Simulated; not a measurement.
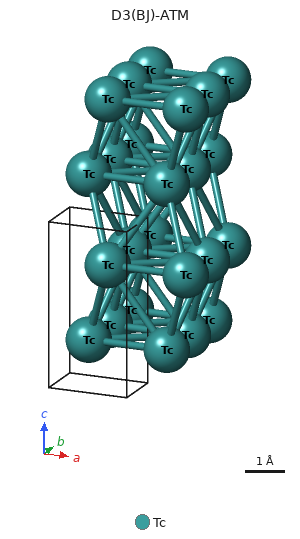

A crystal of Tc (set up in P6_3/mmc), relaxed (cell and atoms) with several dispersion corrections. The picture shows the result with D3(BJ)-ATM. Style: ball-and-stick. Shown: the cell of the calculation, repeated 2 × 3 × 2 with one cell outlined, slightly off an axis.

Computed with an electronic-structure code: PBEsol, built-in PAW. Set-up: plane-wave cutoff 500 eV; k-point mesh 11 × 11 × 6; occupations fermi-dirac; smearing width 0.05 eV; no spin polarisation; cell and atoms relaxed; force threshold 0.01 eV/Å.

| dispersion correction | volume (Å³/atom) | a (Å) | c (Å) |
| --- | --- | --- | --- |
| D3(BJ)-ATM | 13.765 | 2.706 | 4.342 |
| D3(BJ) | 13.693 | 2.701 | 4.334 |
| none | 14.001 | 2.721 | 4.367 |
| D4 | ? | ? | ? |

Fill in the missing row.

With D4 the volume falls between D3(BJ)-ATM (13.765) and none (14.001). The calculation gives 13.842 Å³/atom (a = 2.711 Å, c = 4.350 Å). In order of volume: D3(BJ) < D3(BJ)-ATM < D4 < none; the spread is 2.2 %.

Whether another phase lies lower wasn't checked.

Timing: 4 timed runs behind this (inputs of 2 atoms) took 8 to 11 s of wall time each, on 2 threads of Arm Neoverse V1. Among them: PBEsol cell relaxation, 8 s; PBEsol+D4 cell relaxation, 8.7 s; PBEsol+D3(BJ) cell relaxation, 11 s. Each time covers all that its run computed. The hosts were shared with other jobs. The program was a development build.
